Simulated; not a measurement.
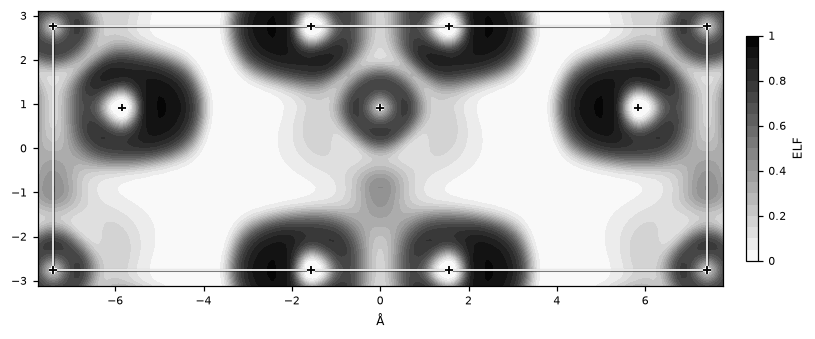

The ELF on a plane through atoms (crosses mark nuclei in the plane).

Computed with an electronic-structure code, DFT PBE, scalar-relativistic, plane waves, PAW.

Candidates:
A. MoS2, a = 3.19 Å, b = 3.19 Å, c = 14.81 Å, α = 90.00°, β = 90.00°, γ = 120.00°. Space group P6₃/mmc; a cell that goes back to a database of computed crystals (as listed there, or changed since), not necessarily the ambient phase; computed without spin polarisation.
B. CdTe, a = 6.62 Å, b = 6.62 Å, c = 6.62 Å, α = 90.00°, β = 90.00°, γ = 90.00°. Space group F-43m; a cell that goes back to a database of computed crystals (as listed there, or changed since), not necessarily the ambient phase.

Q: Which system is this?

A: Candidate A: MoS2 on the (110) plane of the conventional cell, which holds Mo and S. Mo–S (2.41 Å): the ELF peaks at about 0.85 in the valence shell of S, 0.8 Å from its nucleus, and is about 0.45 at the midpoint.

Run times: of two timed runs behind this (PBE cell relaxation; inputs of 2 to 6 atoms), the shorter took 6.6 s of wall time and the longer 9.2 s, on 4 threads of Intel Xeon at 2.7 GHz. The hosts were shared, so the times are rough. The program was a development build.
